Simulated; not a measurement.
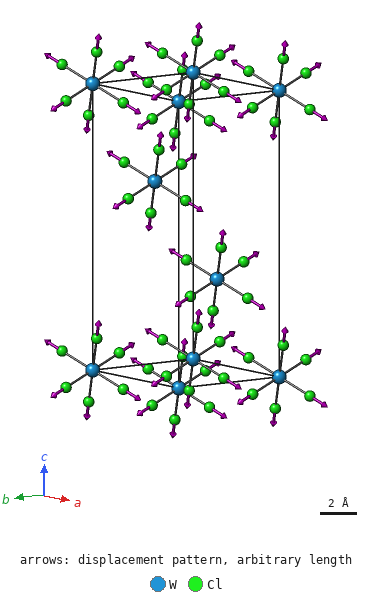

Lattice vibrations of solid WCl6, space group R-3 (No. 148), at the zone centre. The optical levels lie at 66 (×2), 68, 101 (×2), 114, 158 (×2), 163, 200 (×2), 206, 318 (×2), 330 (×2), 337, 397 cm⁻¹. One mode is drawn. The purple arrows give the relative displacements of the atoms. A ball-and-stick model of the conventional cell (3 times the calculation's cell), seen from a free direction. Lengths and directions refer to the drawn axes.

Computed with DFT PBE+D3(BJ), scalar-relativistic, plane waves, PAW. Set-up: plane-wave cutoff 420 eV; k-point mesh 6 × 6 × 6; occupations gaussian; smearing width 0.05 eV; no spin polarisation.

Frequencies are those without the non-analytic (LO–TO) term.

Q: To which level does it belong?

A: The level at 397 cm⁻¹. This is the A_g mode, the highest optical level, Raman-active by symmetry. The W atoms stay at rest; atoms of one kind move against one another, with no net shift of their sublattice; of the bonds it mainly stretches Cl–W, all in phase.

Time and hardware: the PBE+D3(BJ) phonon run behind this took 93 s of wall time on 2 threads of Intel Xeon 6975P-C (Granite Rapids), with a peak memory of 0.9 GiB. Command: `dft run input.yaml --threads 2 --pin off --max-ram 5120MiB --backend cpu --events-out ev --progress --plain --runs-dir out`. The host was shared, and the program was a development build.
